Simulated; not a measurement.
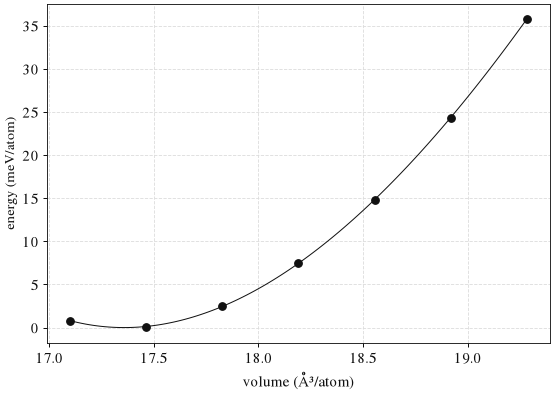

The plot gives the computed energy against volume for Ga, space group P2_1/m (No. 11).

Starting cell:
```xyz
2
Lattice="2.7784 0.0000 0.0000 0.0000 3.2816 0.0000 -1.3434 0.0000 3.9903" Properties=species:S:1:pos:R:3 pbc="T T T"
Ga   -0.6607    2.4612    3.0732
Ga    2.0957    0.8204    0.9171
```

Calculation: all-electron LAPW DFT, no spin polarisation; energies at scaled volumes of the given cell, shape and fractions fixed, counted from the fit's minimum, third-order Birch-Murnaghan fit. Level: LDA.

k mesh 10×8×7; occupations Fermi–Dirac; smearing width 0.05 eV; potentials all electron LAPW, scalar relativistic; program settings basis error eV/atom 0.001.

From this curve and the settings, what does the calculation give for the pressure at the same points?

The pressure falls from 1.04 GPa at volume 17.10 Å³/atom to −5.41 GPa at 19.28 Å³/atom, and changes sign near 17.36 Å³/atom.

```
volume (Å³/atom)  pressure (GPa)
           17.10            1.04
           17.46           -0.39
           17.83           -1.64
           18.19           -2.74
           18.55           -3.73
           18.92           -4.63
           19.28           -5.41
```

Limits of the calculation: the atomic fractions, and in a volume scan the shape, are frozen while scaling, which makes layered, chain and framework solids too stiff.

Time and hardware: a run of the LDA equation of state behind this (2 atoms in its input) took 2.8 min on one thread of AMD EPYC 7R43 (Zen 3). The host was shared with other jobs. The program was a development build.
